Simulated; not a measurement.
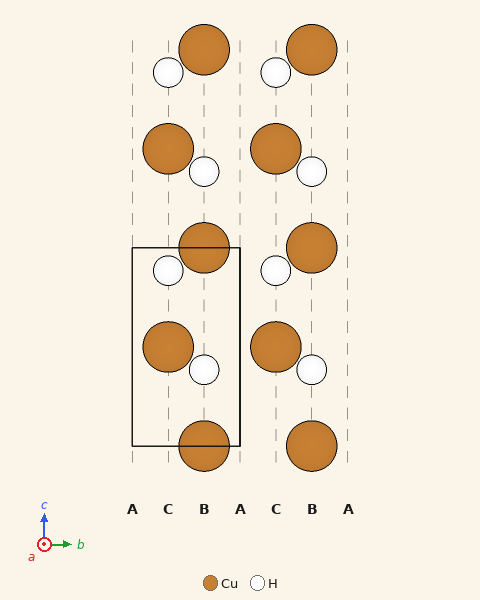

The picture looks along a close-packed row of the hexagonal mesh; c points upwards. The dashed lines mark the three columns A (0, 0), B (1/3, 2/3) and C (2/3, 1/3). The sequence starts with the first layer at or above the cell's origin.

CuH: a calculation's input that goes back to an entry of the Crystallography Open Database (an earlier step may have relaxed or displaced it).

Q: List the layers of one repeat.

A: Cu(B) – H(B) – Cu(C) – H(C) (four layers in 4.61 Å).

Q: How are the H layers alone stacked?

A: H layers alone: BC, the hexagonal close-packed type.

Q: Which positions between or in the H layers do the other atoms fill?

A: Cu: two tetrahedral sites, counted in one hexagonal cell.

Q: What short polytype symbol fits?

A: Polytype symbol 2H, the symbol of a tetrahedral polytype (number of double layers in the repeat and lattice).

Heights of the layers:

```tsv
layer	atoms (column)	height (Å)	to next (Å)
1	Cu(B)	0.00	1.78
2	H(B)	1.78	0.53
3	Cu(C)	2.31	1.78
4	H(C)	4.08	0.53
```

Cost: the PBE single point behind this (4 atoms in its input) needed 7.8 s on one thread (processor not recorded). The program was a development build.
